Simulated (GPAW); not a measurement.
# WO3 (P4/nmm) in GPAW: a series of runs

The runs below take WO3 through band structure, with LDA, PBE, PBEsol.

All numbers are computed with GPAW 26.7.0; they aren't measurements. Logs are shortened: lines on timing, memory, paths and dates and some standing lists are left out, and cuts for length are marked. The log counts tension as positive stress, the text compression.

## 1. The crystal as given

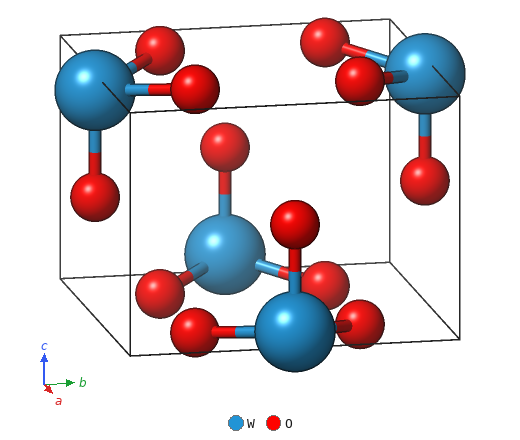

The structure, seen slightly off an axis (tungsten blue, oxygen red).

## 2. Band structure, LDA

run.py reads:

```python
from ase import Atoms
from ase.dft.bandgap import bandgap
from ase.io import write
from ase.units import GPa
from gpaw import GPAW, PW

atoms = Atoms(['W', 'W', 'O', 'O', 'O', 'O', 'O', 'O'],
              cell=[[5.3031, 0.0, 0.0],
                    [0.0, 5.3031, 0.0],
                    [0.0, 0.0, 3.9348]],
              scaled_positions=[[0.0, 0.5, 0.0664],
                                [0.5, 0.0, 0.9336],
                                [0.0, 0.5, 0.506],
                                [0.5, 0.0, 0.494],
                                [0.25, 0.25, 0.0],
                                [0.75, 0.25, 0.0],
                                [0.75, 0.75, 0.0],
                                [0.25, 0.75, 0.0]],
              pbc=True)

calc = GPAW(mode=PW(800),
            xc='LDA',
            kpts={'size': (4, 4, 5), 'gamma': True},
            occupations={'name': 'fermi-dirac', 'width': 0.05},
            nbands=55,
            convergence={'density': 1e-05, 'energy': 1e-05},
            maxiter=150,
            txt='gpaw.txt')
atoms.calc = calc
energy = atoms.get_potential_energy()
forces = atoms.get_forces()
stress = atoms.get_stress()
calc.write('gs.gpw')
write('result.traj', atoms)
print(f'Energy: {energy:.6f} eV')
print('Forces (eV/A):')
print(forces.round(4))
print('Stress (GPa):', (stress / GPa).round(3))
print('Fermi level:', round(calc.get_fermi_level(), 4), 'eV')
print(f'Gap: {bandgap(calc)[0]:.4f} eV, direct: {bandgap(calc, direct=True)[0]:.4f} eV')

path = atoms.cell.bandpath('GXMGZRAZ,XR,MA', npoints=80, eps=1e-4)
bs_calc = calc.fixed_density(kpts=path, symmetry='off', nbands=81,
                             convergence={'bands': 'CBM+6.0', 'eigenstates': 1e-6}, txt='bands.txt')
bs = bs_calc.band_structure()
bs.write('bs.json')
print(f'Gap on the path: {bandgap(bs_calc)[0]:.4f} eV')
```

Potentials or basis: the program's PAW data sets (release 1.2.1) made for this functional, pw.

Command:

```console
> OMP_NUM_THREADS=1 python run.py
```

gpaw.txt:

```text
__  _  _
 | _ |_)|_||  |
 |__||  | ||/\| - 26.7.0

Input parameters:
  mode=PW(ecut=800.0),
  convergence={'density': 1e-05, 'energy': 1e-05},
  kpts=MonkhorstPack(size=(4, 4, 5), gamma=True),
  maxiter=150,
  nbands=55,
  occupations=Occupations(name='fermi-dirac', width=0.05),
  xc=XC(name='LDA')

Diagonalizing LCAO Hamiltonian
Converting LCAO to pw mode
    .------------.
   /|            |
  / |            |
 *  |   W        |
 | O|            |
 |  .------------.
 | W  O O    O  /
 |/  O     O   /
 *------------*

Atoms  # Å, Bohr magnetons
|   | symbol |        x |        y |        z |    initial magnetic moments |
|---|--------|----------|----------|----------|-----------------------------|
| 0 |      W | 0.000000 | 2.651550 | 0.261271 | ( 0.0000,  0.0000,  0.0000) |
| 1 |      W | 2.651550 | 0.000000 | 3.673529 | ( 0.0000,  0.0000,  0.0000) |
| 2 |      O | 0.000000 | 2.651550 | 1.991009 | ( 0.0000,  0.0000,  0.0000) |
| 3 |      O | 2.651550 | 0.000000 | 1.943791 | ( 0.0000,  0.0000,  0.0000) |
| 4 |      O | 1.325775 | 1.325775 | 0.000000 | ( 0.0000,  0.0000,  0.0000) |
| 5 |      O | 3.977325 | 1.325775 | 0.000000 | ( 0.0000,  0.0000,  0.0000) |
| 6 |      O | 3.977325 | 3.977325 | 0.000000 | ( 0.0000,  0.0000,  0.0000) |
| 7 |      O | 1.325775 | 3.977325 | 0.000000 | ( 0.0000,  0.0000,  0.0000) |

Unit cell  # Å
| periodic |        x |        y |        z |  lengths |    angles |
|----------|----------|----------|----------|----------|-----------|
|      yes | 5.303100 | 0.000000 | 0.000000 | 5.303100 | 90.000000 |
|      yes | 0.000000 | 5.303100 | 0.000000 | 5.303100 | 90.000000 |
|      yes | 0.000000 | 0.000000 | 3.934800 | 3.934800 | 90.000000 |

Number of symmetries: 8
Symmetry operations  # r_c * U_cc + t_c -> r_c
|   | kind |            matrix            |
|---|------|------------------------------|
| 0 |  E   |  1, 0, 0,  0, 1, 0,  0, 0, 1 |
| 1 |  σ   |  1, 0, 0,  0,-1, 0,  0, 0, 1 |
| 2 |  C2  |  0, 1, 0,  1, 0, 0,  0, 0,-1 |
| 3 |  S4  |  0, 1, 0, -1, 0, 0,  0, 0,-1 |
| 4 |  S4  |  0,-1, 0,  1, 0, 0,  0, 0,-1 |
| 5 |  C2  |  0,-1, 0, -1, 0, 0,  0, 0,-1 |
| 6 |  σ   | -1, 0, 0,  0, 1, 0,  0, 0, 1 |
| 7 |  C2  | -1, 0, 0,  0,-1, 0,  0, 0, 1 |

BZ-sampling:
  Number of BZ points: 80
  Number of IBZ points: 18

  Monkhorst-Pack size: [4, 4, 5]
  Monkhorst-Pack shift: [0.125, 0.125, 0.0]

K-points  # in reciprocal-cell coordinates
|     |                                coordinates |     weight |
|-----|--------------------------------------------|------------|
|   0 | (  0.00000000,   0.00000000,   0.00000000) | 0.01250000 |
|   1 | (  0.00000000,   0.00000000,   0.20000000) | 0.02500000 |
|   2 | (  0.00000000,   0.00000000,   0.40000000) | 0.02500000 |
|   3 | (  0.25000000,   0.00000000,   0.00000000) | 0.05000000 |
|   4 | (  0.25000000,   0.00000000,   0.20000000) | 0.10000000 |
|   5 | (  0.25000000,   0.00000000,   0.40000000) | 0.10000000 |
|   6 | (  0.25000000,   0.25000000,   0.00000000) | 0.05000000 |
|   7 | (  0.25000000,   0.25000000,   0.20000000) | 0.10000000 |
|   8 | (  0.25000000,   0.25000000,   0.40000000) | 0.10000000 |
|   9 | (  0.50000000,   0.00000000,   0.00000000) | 0.02500000 |
| ... |                                            |            |
|  17 | (  0.50000000,   0.50000000,   0.40000000) | 0.02500000 |

Plane wave coefficients: 5716
Cutoff: 800.0 eV

Spin-components: 1 (collinear spins)
Bands:           55
Projectors:      42
Spin-degeneracy: 2
Datatype:        complex128

Parallelization:
  kpt:    1
  domain: 1
  band:   1

Density:
  Valence electrons: 64.0
  Components: 1
  Grid points: [35 35 27]
  Charge: 0.0  # |e|

Potential:
  Grid points: [35 35 27]

species:
  W:
    name:    Tungsten
    Z:       74.0
    valence: 14
    core:    60
    charge:  0.0  # [|e|]
    compensation charges:
      type: gauss
      rc: 0.40  # [Å]
      lmax: 2
    cutoffs:
      filter: 2.36  # [Å]
      core: 3.02  # [Å]
    projectors
    | kind |    occ | energy [eV] | rcut [Å] |
    |------|--------|-------------|----------|
    |   5s |  2.000 |     -79.053 |    1.344 |
    |   6s |  2.000 |      -5.886 |    1.344 |
    |   5p |  6.000 |     -43.417 |    1.355 |
    |   6p |  0.000 |      -1.469 |    1.355 |
    |   5d |  4.000 |      -4.693 |    1.228 |
    |    d |        |      22.518 |    1.228 |

    Using partial waves for W as LCAO basis

  O:
    name:    Oxygen
    Z:       8.0
    valence: 6
    core:    2
    charge:  0.0  # [|e|]
    compensation charges:
      type: gauss
      rc: 0.21  # [Å]
      lmax: 2
    cutoffs:
      filter: 1.17  # [Å]
      core: 0.83  # [Å]
    projectors
    | kind |    occ | energy [eV] | rcut [Å] |
    |------|--------|-------------|----------|
    |   2s |  2.000 |     -23.752 |    0.688 |
    |   2p |  4.000 |      -9.195 |    0.598 |
    |    s |        |       3.459 |    0.688 |
    |    p |        |      18.016 |    0.598 |
    |    d |        |       0.000 |    0.619 |

    Using partial waves for O as LCAO basis

Reference energy: -889199.660838  # eV

eigensolver:
  PPCG
  Converge bands: occupied
  niter=2

density mixing:
  MSR1-Mixer
  Pratt-step length: 0.05
  Maximum mixing coefficient: 0.75
  Old densities: 10
  SVD Regularization: 0.005
  Good broyden scale: 1.0
  Trust region scale: 1.0
  Backstep threshold: 4.0
  History deletion threshold: 6.0
  Fourier metric: weight=20.0, sigma=0.015

occupation numbers:
  Fermi-Dirac:
    width: 0.0500  # eV

poisson solver:
  ecut: 6400.0  # eV

xc functional:
  name: None

convergence criteria:
[... 6 lines left out ...]
|iter     | |      energy | eigst |  dens |
|---------|-|-------------|-------|-------|
|iter:   1| |  -91.548706 | +0.31 |       |
|iter:   2| |  -87.794842 | -1.40 | -0.77 |
|iter:   3| |  -79.477496 | -0.66 | -0.84 |
|iter:   4| |  -79.321548 | -2.37 | -1.52 |
|iter:   5| |  -79.280392 | -2.80 | -1.74 |
|iter:   6| |  -79.269062 | -3.72 | -2.32 |
|iter:   7| |  -79.269006 | -4.85 | -3.09 |
|iter:   8| |  -79.268918c| -5.54 | -3.31 |
|iter:   9| |  -79.268913c| -7.06 | -3.82 |
|iter:  10| |  -79.268912c| -7.87c| -4.36 |
|iter:  11| |  -79.268912c| -8.48c| -5.19c|

Converged in 11 steps
Energy contributions relative to reference atoms: (reference = -889199.660838)

Energy contributions:
  Kinetic:          57.742472
  Coulomb:         -73.548240
  Zero:              1.213378
  External:          0.000000
  Xc:              -64.676265
  Entropy:          -0.000515
  Spinorbit:         0.000000
  ----------------------------
  Free energy:     -79.269169
  Extrapolated:    -79.268912

dipole moment: (-34.888213, -34.888213, -43.995317)  # |e|*Ang

Fermi level: 3.144
Eigenvalues  # (at kpt = [0.000, 0.000, 0.000])
| band index |      eig [eV] | occ [0-2] |
|------------|---------------|-----------|
|          0 |       -71.646 |     2.000 |
|        ... |               |           |
|         24 |         0.209 |     2.000 |
|         25 |         1.205 |     2.000 |
|         26 |         1.205 |     2.000 |
|         27 |         1.282 |     2.000 |
|         28 |         1.636 |     2.000 |
|         29 |         1.711 |     2.000 |
[... 8 lines left out ...]
|         38 |         8.290 |     0.000 |
|         39 |         8.483 |     0.000 |
|        ... |               |           |
|         54 |        20.700 |     0.000 |

Gap: 0.489 eV
Transition (v -> c):
  (s=0, k=2, n=31, [0.00, 0.00, 0.40]) -> (s=0, k=0, n=32, [0.00, 0.00, 0.00])
Direct/indirect transitions are different
Direct gap: 0.496 eV
Transition at: (s=0, k=0, n=31, [0.00, 0.00, 0.00])

Forces  # eV/Ang
|        x |        y |        z |
|----------|----------|----------|
|  0.00000 |  0.00000 | -0.05981 |  # W    0
|  0.00000 |  0.00000 |  0.05981 |  # W    1
|  0.00000 |  0.00000 |  0.01075 |  # O    2
|  0.00000 |  0.00000 | -0.01075 |  # O    3
| -0.00021 | -0.00021 | -0.00000 |  # O    4
|  0.00021 | -0.00021 |  0.00000 |  # O    5
|  0.00021 |  0.00021 |  0.00000 |  # O    6
| -0.00021 |  0.00021 | -0.00000 |  # O    7

Stress tensor  # eV/Ang^3
|        x |        y |        z |
|----------|----------|----------|
| 0.035959 | 0.000000 | 0.000000 |
| 0.000000 | 0.035959 | 0.000000 |
| 0.000000 | 0.000000 | 0.022780 |

# Writing to gs.gpw (mode='')
```

Wall time 6.3 min (1 thread of Arm Neoverse V2, shared host); peak memory 1.1 GiB.

What came out:

* Free energy: -79.2692 eV
* Pressure: -5.1 GPa
* Largest force: 0.060 eV/Å
* Band gap on the k mesh: 0.49 eV, indirect (least direct gap 0.50 eV)
* Band gap along the path: 0.49 eV, indirect (least direct gap 0.50 eV)

Forces on the atoms (eV/Å):
```
W    0.000  0.000 -0.060
W    0.000  0.000  0.060
O    0.000  0.000  0.011
O    0.000  0.000 -0.011
O    0.000  0.000  0.000
O    0.000  0.000  0.000
O    0.000  0.000  0.000
O    0.000  0.000  0.000
```

Stress tensor (GPa, compression positive):
```
-5.76  0.00  0.00
 0.00 -5.76  0.00
 0.00  0.00 -3.65
```

Levels at the corners of the path, in eV from the valence-band top:
| point | band 30 | band 31 | band 32 | band 33 | band 34 | band 35 |
| --- | --- | --- | --- | --- | --- | --- |
| Γ | -1.19 | -1.19 | -0.01 | 0.49 | 1.51 | 1.51 |
| X | -2.04 | -0.83 | -0.83 | 3.10 | 3.10 | 3.45 |
| M | -1.68 | -1.50 | -1.50 | 1.66 | 1.66 | 4.04 |
| Γ | -1.19 | -1.19 | -0.01 | 0.49 | 1.51 | 1.51 |
| Z | -0.37 | -0.37 | 0.00 | 0.50 | 3.85 | 3.85 |
| R | -0.90 | -0.68 | -0.68 | 3.36 | 3.36 | 4.51 |
| A | -1.89 | -0.40 | -0.40 | 3.88 | 3.88 | 4.03 |
| Z | -0.37 | -0.37 | 0.00 | 0.50 | 3.85 | 3.85 |
| X | -2.04 | -0.83 | -0.83 | 3.10 | 3.10 | 3.45 |
| R | -0.90 | -0.68 | -0.68 | 3.36 | 3.36 | 4.51 |
| M | -1.68 | -1.50 | -1.50 | 1.66 | 1.66 | 4.04 |
| A | -1.89 | -0.40 | -0.40 | 3.88 | 3.88 | 4.03 |

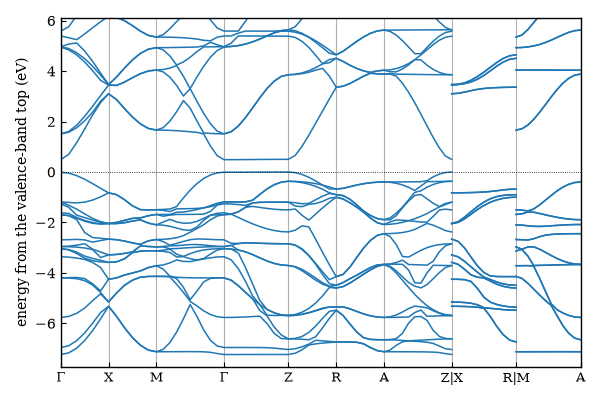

Bands along the path. Deeper bands lie below the picture.

Caveat: spin-orbit coupling is left out, which moves the levels of the heavy elements; the cell was measured hot, at 1200 K. A hybrid or GW would open this gap; LDA tends to underestimate it.

## 3. Band structure, PBE

Edit run.py of step 2 so:

```diff
@@ -21,3 +21,3 @@
 calc = GPAW(mode=PW(800),
-            xc='LDA',
+            xc='PBE',
             kpts={'size': (4, 4, 5), 'gamma': True},
```

Potentials or basis: GPAW PAW data sets (gpaw-data 1.2.1), pw.

Command:

```console
> OMP_NUM_THREADS=1 python run.py
```

Wall time 6.4 min (1 thread of Arm Neoverse V2, shared host); peak memory 1.1 GiB.

The run converged. Its results:

```
Free energy             : -71.6604 eV
Pressure                : 7.3 GPa
Largest force           : 0.907 eV/Å
Band gap on the k mesh  : 0.61 eV, indirect (least direct gap 0.61 eV)
Band gap along the path : 0.60 eV, indirect (least direct gap 0.61 eV)
```

Forces on the atoms (eV/Å):
```
W    0.000  0.000 -0.580
W    0.000  0.000  0.580
O    0.000  0.000  0.907
O    0.000  0.000 -0.907
O    0.000  0.000  0.000
O    0.000  0.000  0.000
O    0.000  0.000  0.000
O    0.000  0.000  0.000
```

Stress tensor (GPa, compression positive):
```
6.49 0.00 0.00
0.00 6.49 0.00
0.00 0.00 9.02
```

Levels at the corners of the path, in eV from the valence-band top:
| point | band 29 | band 30 | band 31 | band 32 | band 33 | band 34 | band 35 | band 36 |
| --- | --- | --- | --- | --- | --- | --- | --- | --- |
| Γ | -1.25 | -1.16 | -1.16 | -0.01 | 0.60 | 1.61 | 1.61 | 5.00 |
| X | -2.01 | -2.01 | -0.81 | -0.81 | 3.18 | 3.18 | 3.50 | 3.50 |
| M | -1.65 | -1.65 | -1.48 | -1.48 | 1.75 | 1.75 | 4.09 | 4.09 |
| Γ | -1.25 | -1.16 | -1.16 | -0.01 | 0.60 | 1.61 | 1.61 | 5.00 |
| Z | -1.17 | -0.37 | -0.37 | 0.00 | 0.62 | 3.90 | 3.90 | 5.44 |
| R | -0.89 | -0.89 | -0.67 | -0.67 | 3.44 | 3.44 | 4.56 | 4.56 |
| A | -1.86 | -1.86 | -0.40 | -0.40 | 3.93 | 3.93 | 4.09 | 4.09 |
| Z | -1.17 | -0.37 | -0.37 | 0.00 | 0.62 | 3.90 | 3.90 | 5.44 |
| X | -2.01 | -2.01 | -0.81 | -0.81 | 3.18 | 3.18 | 3.50 | 3.50 |
| R | -0.89 | -0.89 | -0.67 | -0.67 | 3.44 | 3.44 | 4.56 | 4.56 |
| M | -1.65 | -1.65 | -1.48 | -1.48 | 1.75 | 1.75 | 4.09 | 4.09 |
| A | -1.86 | -1.86 | -0.40 | -0.40 | 3.93 | 3.93 | 4.09 | 4.09 |

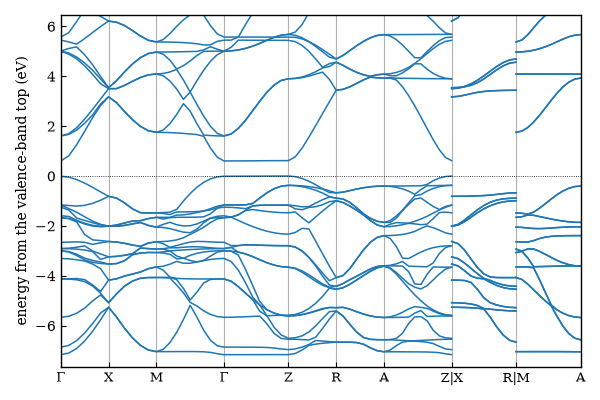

Bands along the path. Deeper bands lie below the picture.

Caveat: spin-orbit coupling is left out, which moves the levels of the heavy elements; the cell was measured hot, at 1200 K. PBE gaps usually lie below the measured ones, often by a third to a half.

## 4. Band structure, PBEsol

run.py reads:

```python
from ase.dft.bandgap import bandgap
from ase.io import read, write
from ase.units import GPa
from gpaw import GPAW, PW, setup_paths

setup_paths.insert(0, '.')

atoms = read('POSCAR')

calc = GPAW(mode=PW(800),
            xc='PBEsol',
            kpts={'size': (4, 4, 5), 'gamma': True},
            occupations={'name': 'fermi-dirac', 'width': 0.05},
            nbands=55,
            convergence={'density': 1e-05, 'energy': 1e-05},
            maxiter=150,
            txt='gpaw.txt')
atoms.calc = calc
energy = atoms.get_potential_energy()
forces = atoms.get_forces()
stress = atoms.get_stress()
calc.write('gs.gpw')
write('result.traj', atoms)
print(f'Energy: {energy:.6f} eV')
print('Forces (eV/A):')
print(forces.round(4))
print('Stress (GPa):', (stress / GPa).round(3))
print('Fermi level:', round(calc.get_fermi_level(), 4), 'eV')
print(f'Gap: {bandgap(calc)[0]:.4f} eV, direct: {bandgap(calc, direct=True)[0]:.4f} eV')

path = atoms.cell.bandpath('GXMGZRAZ,XR,MA', npoints=80, eps=1e-4)
bs_calc = calc.fixed_density(kpts=path, symmetry='off', nbands=81,
                             convergence={'bands': 'CBM+6.0', 'eigenstates': 1e-6}, txt='bands.txt')
bs = bs_calc.band_structure()
bs.write('bs.json')
print(f'Gap on the path: {bandgap(bs_calc)[0]:.4f} eV')
```

POSCAR reads:

```
WO3
1.0
    5.3031000000      0.0000000000      0.0000000000
    0.0000000000      5.3031000000      0.0000000000
    0.0000000000      0.0000000000      3.9348000000
W O
2 6
Direct
    0.0000000000      0.5000000000      0.0664000000
    0.5000000000      0.0000000000      0.9336000000
    0.0000000000      0.5000000000      0.5060000000
    0.5000000000      0.0000000000      0.4940000000
    0.2500000000      0.2500000000      0.0000000000
    0.7500000000      0.2500000000      0.0000000000
    0.7500000000      0.7500000000      0.0000000000
    0.2500000000      0.7500000000      0.0000000000
```

Potentials or basis: PAW data sets generated in the run's folder for this functional, pw.

Command:

```console
> gpaw-setup -f PBEsol O W
> OMP_NUM_THREADS=1 python run.py
```

Run time: 6.4 min. Hardware: 1 thread of Arm Neoverse V2, shared host; peak memory 1.1 GiB.

Results (log left out):

```yaml
Free_energy: -75.0304 eV
Pressure: 1.4 GPa
Largest_force: 0.534 eV/Å
Band_gap_on_the_k_mesh: 0.52 eV, indirect (least direct gap 0.53 eV)
Band_gap_along_the_path: 0.52 eV, indirect (least direct gap 0.53 eV)
```

Forces in eV/Å, atoms in the order of the input:
```
W    0.000  0.000 -0.388
W    0.000  0.000  0.388
O    0.000  0.000  0.534
O    0.000  0.000 -0.534
O    0.000  0.000  0.000
O    0.000  0.000  0.000
O    0.000  0.000  0.000
O    0.000  0.000  0.000
```

Stress tensor (GPa, compression positive):
```
0.66 0.00 0.00
0.00 0.66 0.00
0.00 0.00 2.98
```

Levels at the corners of the path, in eV from the valence-band top:
```csv
point,band 28,band 29,band 30,band 31,band 32,band 33,band 34,band 35,band 36,band 37
Γ,-1.60,-1.26,-1.17,-1.17,-0.01,0.52,1.54,1.54,4.96,4.99
X,-2.03,-2.03,-2.03,-0.82,-0.82,3.13,3.13,3.47,3.47,3.50
M,-2.08,-1.67,-1.67,-1.49,-1.49,1.69,1.69,4.07,4.07,4.95
Γ,-1.60,-1.26,-1.17,-1.17,-0.01,0.52,1.54,1.54,4.96,4.99
Z,-1.18,-1.18,-0.37,-0.37,0.00,0.54,3.88,3.88,5.42,5.56
R,-1.00,-0.90,-0.90,-0.68,-0.68,3.40,3.40,4.54,4.54,4.67
A,-2.06,-1.88,-1.88,-0.40,-0.40,3.90,3.90,4.06,4.06,5.66
Z,-1.18,-1.18,-0.37,-0.37,0.00,0.54,3.88,3.88,5.42,5.56
X,-2.03,-2.03,-2.03,-0.82,-0.82,3.13,3.13,3.47,3.47,3.50
R,-1.00,-0.90,-0.90,-0.68,-0.68,3.40,3.40,4.54,4.54,4.67
M,-2.08,-1.67,-1.67,-1.49,-1.49,1.69,1.69,4.07,4.07,4.95
A,-2.06,-1.88,-1.88,-0.40,-0.40,3.90,3.90,4.06,4.06,5.66
```

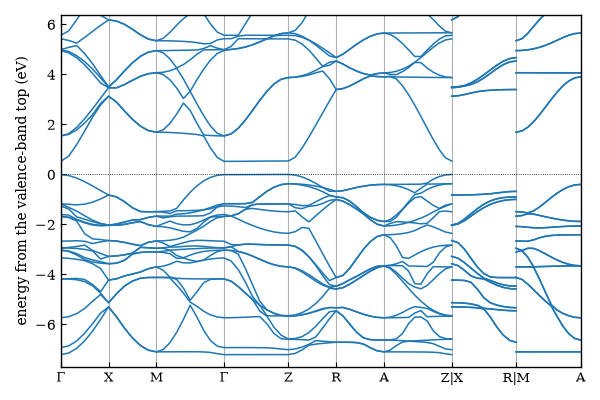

Bands along the path. Deeper bands lie below the picture.

Caveat: spin-orbit coupling is left out, which moves the levels of the heavy elements; the cell was measured hot, at 1200 K. PBEsol gaps usually lie below the measured ones, often by a third to a half.

## 5. Overview

```csv
level,potentials or basis,gap on the mesh (eV),pressure (GPa),largest force (eV/Å)
LDA,"the program's PAW data sets (release 1.2.1) made for this functional, pw",0.49,-5.1,0.06
PBE,"GPAW PAW data sets (gpaw-data 1.2.1), pw",0.61,7.3,0.91
PBEsol,"PAW data sets generated in the run's folder for this functional, pw",0.52,1.4,0.53
```

Alike in all rows: task band structure; no spin polarisation; cell as given; k mesh 4 × 4 × 5; cutoff (eV) 800; smearing fermi-dirac 0.05 eV.

Caveats: spin-orbit coupling is left out, which moves the levels of the heavy elements; the cell was measured hot, at 1200 K.

Total energies depend on the potentials used, so only differences within one code and one set of settings carry meaning.
